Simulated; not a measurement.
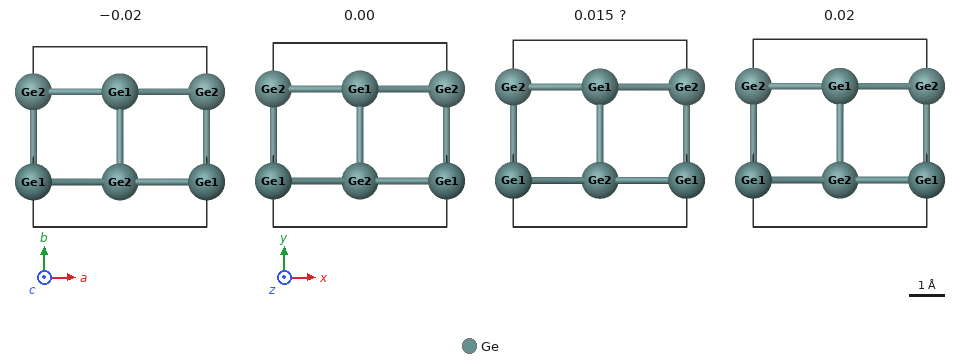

Solid Ge (Imma): the cell is strained along y alone, with the atoms kept at their fractional coordinates. x, y and z are the Cartesian axes of the input. A ball-and-stick model of the conventional cell (2 times the calculation's cell), repeated 1 × 1 × 2 with one cell outlined, seen along the c axis. Lengths and directions refer to the drawn axes.

Method: DFT PBEsol, scalar-relativistic, plane waves, PAW. Set-up: plane-wave cutoff 420 eV; k-point mesh 20 × 20 × 20; occupations gaussian; smearing width 0.15 eV; no spin polarisation. Energies (free energies at the smearing named) are counted from the cell as listed in its source, which wasn't relaxed.

```csv
strain,energy change (meV/atom)
−0.0200,−3.2
−0.0150,−3.2
−0.0100,−2.7
−0.0050,−1.6
0.0000,0.0
0.0050,2.0
0.0100,4.5
0.0150,?
0.0175,9.1
0.0200,10.8
```

Question: One row is withheld. What is its energy?

Answer: A straight line between the two neighbours gives 7.6 meV/atom. A cubic through the four nearest rows (0.0050, 0.0100, 0.0175, 0.0200) gives, with Lagrange weights, (−0.0667)(2.0) + (0.3333)(4.5) + (1.0667)(9.1) + (−0.3333)(10.8) = 7.5 meV/atom. The calculation gives 7.5 meV/atom, so the cubic is right to the digits shown and the straight line 0.1 meV/atom too high.

The whole profile:

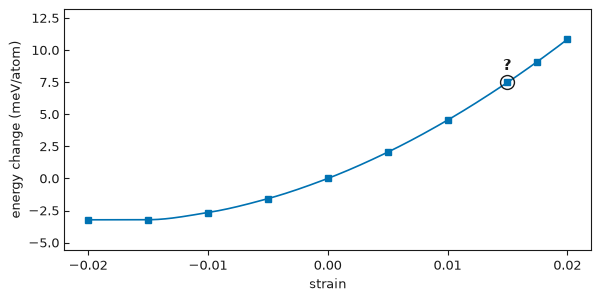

Run times: 9 of the runs behind this (PBEsol single point; inputs of 2 atoms) took 16 to 23 s of wall time each (median 17 s), on one thread of Intel Xeon 6975P-C (Granite Rapids). Launch command: `dft run input.yaml --threads 1 --pin off --max-ram 2560MiB --backend cpu --events-out ev --progress --plain --runs-dir out`. The hosts were shared, so the times are rough. The program was a development build.
